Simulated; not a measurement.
**Ga₈N₇: geometry relaxation (part 2 of 2)**

Continued. System: Ga₈N₇ (defect cell, 15 atoms in the cell). Method: DFT PBE, scalar-relativistic, plane waves, PAW, spin-polarised; cutoff 420 eV, 4×4×4 k-mesh, Gaussian smearing of 0.01 eV, collinear spins. The structure derives from a Materials Project entry. It belongs to a series of runs on one base structure; here: N vacancy (site b), charge +0, atoms relaxed at the host's cell, started again with a moment of 3 μB.

## Output, continued
```
  k-point 2 ↑: bands = ["-6.4261", "-6.3161", "-6.0954", "-6.0627", "-6.0048", "-5.9812", "-5.9648", "-4.8054", "-4.7936", "-4.7803", "-4.7111", "-4.7036", "-4.5957", "-4.5926", "-4.5751", "-4.5686", "-4.5517", "-4.5278", "-4.5165", "-4.5156", "-4.5101", "-4.4997", "-4.4958", "-4.4832", "-4.4751", "-4.4607", "-4.4537", "-4.4408", "-4.4306", "-4.4243", "-4.4151", "-4.4109", "-4.3994", "-4.3943", "-4.3696", "-4.3656", "-4.3655", "-4.3333", "-4.3126", "-4.2833", "-4.2772", "-4.1083", "-3.3531", "-3.1611", "-2.7062", "-2.5386", "-2.4303", "2.7559", "2.8416", "3.2356", "3.4030", "3.4839", "4.3606", "4.6066", "4.9799", "4.9843", "5.1047", "5.1816", "5.4470", "5.6729", "6.4735", "6.7977", "6.9376", "7.0200", "7.4955", "7.5486", "8.1456", "8.3521", "8.6597", "10.1495", "12.0590", "12.2196", "13.5956", "13.9805", "14.5965", "14.7620", "14.8129", "15.3060", "15.8457", "16.1669", "16.4319", "16.5318", "16.9260", "17.0043", "17.2116", "17.5109"]
  k-point 12 ↓: bands = ["-6.1968", "-6.1005", "-6.0799", "-6.0630", "-6.0099", "-5.9902", "-5.9497", "-4.8020", "-4.7711", "-4.7690", "-4.7389", "-4.7052", "-4.5895", "-4.5787", "-4.5680", "-4.5571", "-4.5512", "-4.5468", "-4.5395", "-4.5318", "-4.5214", "-4.5207", "-4.5028", "-4.4919", "-4.4888", "-4.4842", "-4.4599", "-4.4420", "-4.4286", "-4.4249", "-4.4151", "-4.4101", "-4.4050", "-4.3816", "-4.3714", "-4.3594", "-4.3539", "-4.3500", "-4.3198", "-4.3060", "-3.9372", "-3.7668", "-3.5098", "-3.4632", "-3.4088", "-2.9379", "-2.7398", "2.1465", "2.8464", "3.1326", "3.6430", "3.8639", "4.0256", "4.5628", "4.9091", "5.0874", "5.6009", "6.6189", "6.6515", "6.7156", "6.8523", "7.0230", "7.0572", "7.0732", "7.2616", "7.2929", "7.3831", "7.5273", "8.4977", "11.1764", "11.3378", "11.8879", "14.1226", "14.1667", "14.3289", "14.6250", "14.6744", "15.0073", "15.7294", "16.1435", "16.2988", "16.4073", "16.4414", "16.4755", "16.5315", "17.0840"]
--- Relaxed structure (2 steps of the walk, 2 accepted, 0 SCFs on fresh bases) ---
  F+E_penalty+E_count = -32956.11780535 eV   max|allowed force component| = 8.322e-3 eV/Å
  atoms:
    - { symbol: Ga, position: [0.5113765491000001, 0.16666666666666669, 0.3333333333333334] }
    - { symbol: Ga, position: [0.4991491074, 0.1655844302666667, 0.8327922151333336] }
    - { symbol: Ga, position: [0.4991491074, 0.6672077848666668, 0.3344155697333333] }
    - { symbol: Ga, position: [0.4991491074, 0.6672077848666668, 0.8327922151333335] }
    - { symbol: Ga, position: [0.993454376, 0.32873447896666674, 0.6574689579333335] }
    - { symbol: Ga, position: [0.993454376, 0.32873447896666674, 0.1712655210333333] }
    - { symbol: Ga, position: [0.9997453692, 0.8333333333333336, 0.6666666666666667] }
    - { symbol: Ga, position: [0.993454376, 0.8425310420666668, 0.17126552103333342] }
    - { symbol: N, position: [0.8759783210000002, 0.16623051226666669, 0.8331152561333335] }
    - { symbol: N, position: [0.8759783210000002, 0.6668847438666666, 0.33376948773333337] }
    - { symbol: N, position: [0.8759783210000002, 0.6668847438666667, 0.8331152561333335] }
    - { symbol: N, position: [0.37721466570000006, 0.33226592316666664, 0.6645318463333334] }
    - { symbol: N, position: [0.37721466570000006, 0.3322659231666667, 0.16773407683333333] }
    - { symbol: N, position: [0.37562353470000004, 0.8333333333333336, 0.6666666666666667] }
    - { symbol: N, position: [0.37721466570000006, 0.8354681536666667, 0.1677340768333333] }
--- Löwdin populations: 15 sites ---
  site symbol       q [e]    m [muB]
     0     Ga     12.4012     0.0000
     1     Ga     12.2368     0.0000
     2     Ga     12.2368     0.0000
     3     Ga     12.2368     0.0000
     4     Ga     12.4695     0.0000
     5     Ga     12.4695     0.0000
     6     Ga     12.2429     0.0000
     7     Ga     12.4695     0.0000
     8      N      5.7078    -0.0000
     9      N      5.7078    -0.0000
    10      N      5.7078    -0.0000
    11      N      5.7010    -0.0000
    12      N      5.7010    -0.0000
    13      N      5.7305     0.0000
    14      N      5.7010    -0.0000
  spilling = 0.002015 (of n_electrons = 139.000000)
```

## File populations.tsv
```
# site	symbol	l	j	q_up	q_dn
# orbitals = lowdin
# n_electrons = 139.000000
# spilling = 0.002015
0	Ga	0_4S	-	0.457555	0.457555
0	Ga	1_4P	-	0.752264	0.752262
0	Ga	2_3D	-	4.990786	4.990786
1	Ga	0_4S	-	0.419466	0.419465
1	Ga	1_4P	-	0.708911	0.708910
1	Ga	2_3D	-	4.990001	4.990001
2	Ga	0_4S	-	0.419466	0.419465
2	Ga	1_4P	-	0.708911	0.708910
2	Ga	2_3D	-	4.990001	4.990001
3	Ga	0_4S	-	0.419466	0.419465
3	Ga	1_4P	-	0.708911	0.708910
3	Ga	2_3D	-	4.990001	4.990001
4	Ga	0_4S	-	0.495518	0.495518
4	Ga	1_4P	-	0.748521	0.748520
4	Ga	2_3D	-	4.990698	4.990698
5	Ga	0_4S	-	0.495518	0.495518
5	Ga	1_4P	-	0.748521	0.748520
5	Ga	2_3D	-	4.990698	4.990698
6	Ga	0_4S	-	0.415964	0.415963
6	Ga	1_4P	-	0.715569	0.715569
6	Ga	2_3D	-	4.989928	4.989928
7	Ga	0_4S	-	0.495518	0.495518
7	Ga	1_4P	-	0.748521	0.748520
7	Ga	2_3D	-	4.990698	4.990698
8	N	0_2S	-	0.727275	0.727275
8	N	1_2P	-	2.126639	2.126641
9	N	0_2S	-	0.727275	0.727275
9	N	1_2P	-	2.126639	2.126641
10	N	0_2S	-	0.727275	0.727275
10	N	1_2P	-	2.126639	2.126641
11	N	0_2S	-	0.723256	0.723256
11	N	1_2P	-	2.127263	2.127264
12	N	0_2S	-	0.723256	0.723256
12	N	1_2P	-	2.127263	2.127264
13	N	0_2S	-	0.710315	0.710315
13	N	1_2P	-	2.154936	2.154936
14	N	0_2S	-	0.723256	0.723256
14	N	1_2P	-	2.127263	2.127264
```

## Trajectory as extended XYZ (Å, eV, eV/Å), 2 frames, from step=1 to step=2
```
15
Lattice="0.0000 0.0000 5.2432 3.2184 5.5744 0.0000 -6.4367 -0.0000 0.0000" Properties=species:S:1:pos:R:3:forces:R:3 step=1 energy=-32956.11781
Ga   -1.6092    0.9291    2.6812    0.0000   0.0000  -0.0061
Ga   -4.8276    0.9230    2.6171    0.0000   0.0046  -0.0073
Ga   -0.0052    3.7193    2.6171    0.0040  -0.0023  -0.0073
Ga   -3.2131    3.7193    2.6171   -0.0040  -0.0023  -0.0073
Ga   -3.1740    1.8325    5.2088    0.0021  -0.0012  -0.0048
Ga   -0.0444    1.8325    5.2088   -0.0021  -0.0012  -0.0048
Ga   -1.6092    4.6453    5.2418    0.0000   0.0000  -0.0054
Ga    1.6092    4.6966    5.2088    0.0000   0.0024  -0.0048
N    -4.8276    0.9266    4.5929    0.0000  -0.0005   0.0076
N    -0.0021    3.7175    4.5929   -0.0004   0.0003   0.0076
N    -3.2163    3.7175    4.5929    0.0004   0.0003   0.0076
N    -3.2081    1.8522    1.9778   -0.0026   0.0015   0.0083
N    -0.0103    1.8522    1.9778    0.0026   0.0015   0.0083
N    -1.6092    4.6453    1.9695    0.0000   0.0000  -0.0002
N     1.6092    4.6572    1.9778    0.0000  -0.0030   0.0083
15
Lattice="0.0000 0.0000 5.2432 3.2184 5.5744 0.0000 -6.4367 -0.0000 0.0000" Properties=species:S:1:pos:R:3:forces:R:3 step=2 energy=-32956.11781
Ga   -1.6092    0.9291    2.6812    0.0000   0.0000  -0.0060
Ga   -4.8276    0.9230    2.6171    0.0000   0.0046  -0.0073
Ga   -0.0052    3.7193    2.6171    0.0040  -0.0023  -0.0073
Ga   -3.2131    3.7193    2.6171   -0.0040  -0.0023  -0.0073
Ga   -3.1740    1.8325    5.2088    0.0021  -0.0012  -0.0048
Ga   -0.0444    1.8325    5.2088   -0.0021  -0.0012  -0.0048
Ga   -1.6092    4.6453    5.2418    0.0000   0.0000  -0.0053
Ga    1.6092    4.6966    5.2088    0.0000   0.0024  -0.0048
N    -4.8276    0.9266    4.5929    0.0000  -0.0005   0.0076
N    -0.0021    3.7175    4.5929   -0.0004   0.0002   0.0076
N    -3.2163    3.7175    4.5929    0.0004   0.0002   0.0076
N    -3.2081    1.8522    1.9778   -0.0026   0.0015   0.0083
N    -0.0103    1.8522    1.9778    0.0026   0.0015   0.0083
N    -1.6092    4.6453    1.9695    0.0000   0.0000  -0.0002
N     1.6092    4.6572    1.9778    0.0000  -0.0030   0.0083
```

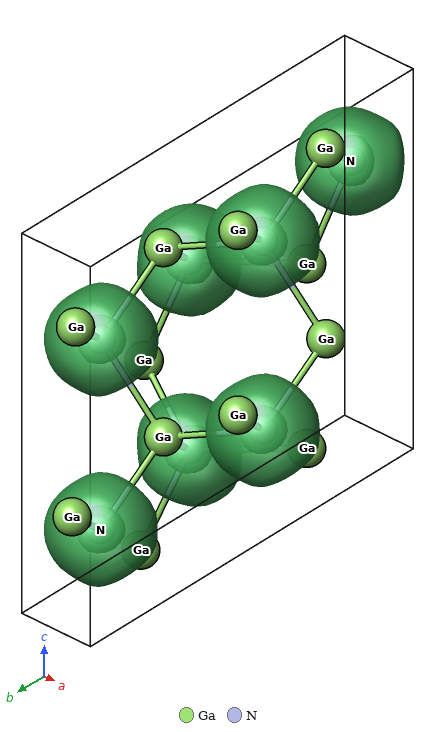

Isosurface of the electron localisation function at 0.65 (green), seen at an oblique angle. Only the valence region is drawn (cores and ρ < 0.01 e/Å³ removed). Sticks mark near contacts. The outline is the calculation cell. Values along some short contacts: Ga–N (1.96 Å): the ELF is about 0.45 at the midpoint. Ga–N (2.01 Å): the ELF is about 0.45 at the midpoint. The fields are those of the smooth PAW valence density.

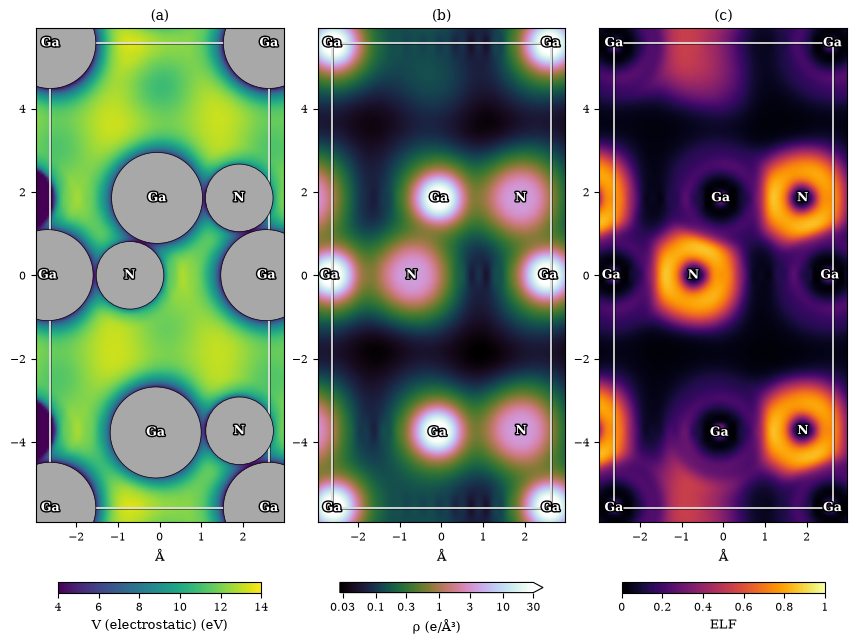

(a) electrostatic potential energy of an electron; (b) valence pseudo-density; (c) electron localisation function on the (011) plane of the calculation cell. Grey discs, where drawn, cover atomic cores. The section cuts through Ga and N sites. Ga–N (1.96 Å): ρ is about 0.73 e/Å³ halfway; the ELF is about 0.45 at the midpoint. Ga–N (2.01 Å): ρ at the midpoint is about 0.65 e/Å³; the ELF is about 0.45 at the midpoint. Away from the nuclei the density in this plane falls to 0.03 e/Å³ at its lowest. Outside the cores the potential energy rises away from the atoms and is highest about 1.9 Å from the nearest atoms; outside the discs it spans about 9 eV, and its zero is arbitrary.

The run was set up as follows.

## Input
```yaml
crystal:
  lattice:
    - [0.0, 0.0, 5.2431684095]
    - [3.2183708159, 5.5743817708, 0.0]
    - [-6.4367416318, -1.0e-10, 0.0]
  atoms:
    - { symbol: Ga, position: [0.5113765491, 0.1666666667, 0.3333333333], spin: 0.75 }
    - { symbol: Ga, position: [0.4991491074, 0.1655844303, 0.8327922151] }
    - { symbol: Ga, position: [0.4991491074, 0.6672077849, 0.3344155697] }
    - { symbol: Ga, position: [0.4991491074, 0.6672077849, 0.8327922151] }
    - { symbol: Ga, position: [0.993454376, 0.328734479, 0.6574689579], spin: 0.75 }
    - { symbol: Ga, position: [0.993454376, 0.328734479, 0.171265521], spin: 0.75 }
    - { symbol: Ga, position: [0.9997453692, 0.8333333333, 0.6666666667] }
    - { symbol: Ga, position: [0.993454376, 0.8425310421, 0.171265521], spin: 0.75 }
    - { symbol: "N", position: [0.875978321, 0.1662305123, 0.8331152561] }
    - { symbol: "N", position: [0.875978321, 0.6668847439, 0.3337694877] }
    - { symbol: "N", position: [0.875978321, 0.6668847439, 0.8331152561] }
    - { symbol: "N", position: [0.3772146657, 0.3322659232, 0.6645318463] }
    - { symbol: "N", position: [0.3772146657, 0.3322659232, 0.1677340768] }
    - { symbol: "N", position: [0.3756235347, 0.8333333333, 0.6666666667] }
    - { symbol: "N", position: [0.3772146657, 0.8354681537, 0.1677340768] }
  host:
    lattice:
      - [3.2183708159, 0.0, 0.0]
      - [-1.609185408, 2.7871908854, 0.0]
      - [0.0, 0.0, 5.2431684095]
    atoms:
      - { symbol: Ga, position: [0.6666666667, 0.3333333333, 0.4991348631] }
      - { symbol: Ga, position: [0.3333333333, 0.6666666667, 0.9991348631] }
      - { symbol: "N", position: [0.6666666667, 0.3333333333, 0.8758651369] }
      - { symbol: "N", position: [0.3333333333, 0.6666666667, 0.3758651369] }
basis:
  ecutwfc: 420
  xc_grid: 2
kpoints:
  mp_grid: { grid: [4, 4, 4], shift: [0.0, 0.0, 0.0] }
hamiltonian:
  xc: pbe
scf:
  occupations: { method: gaussian, width: 0.01 }
output:
  forces: true
  stress: false
  eigenvalues: true
  populations: true
  charged_corrections:
    defect_position: [0.87586514, 0.16666667, 0.33333333]
    epsilon: [[10.4928, 0.0, 0.0], [0.0, 10.4928, 0.0], [0.0, 0.0, 11.6882]]
  write_density: true
  write_potential: true
  elf: true
  volumetric_format: npy
magnetization:
  spin_polarized: true
relax:
  adjacent_minimum: "off"
  f_tol: 0.025
  max_steps: 45
```

Launch command:
```bash
dft run input.yaml --threads 4 --pin off --max-ram 10240MiB --backend cpu --events-out ev --progress --plain --runs-dir out
```

## Summary

```tsv
quantity	value
outcome	converged
electrons treated	139
free energy	−32956.1178 eV
Fermi energy	11.047 eV
gap on the k-point mesh	0.13 eV
net moment of the cell	0.00 μB
integrated absolute moment	0.00 μB
final volume	188.13 Å³
largest force (length of the vector) at the end	0.009 eV/Å
hardware	4 threads of Intel Xeon (Granite Rapids), 32 GiB of memory available, shared host
wall time	16 s (CPU time 60 s)
peak memory	0.86 GiB
```

Warnings of the run: starting moments were lost or changed.
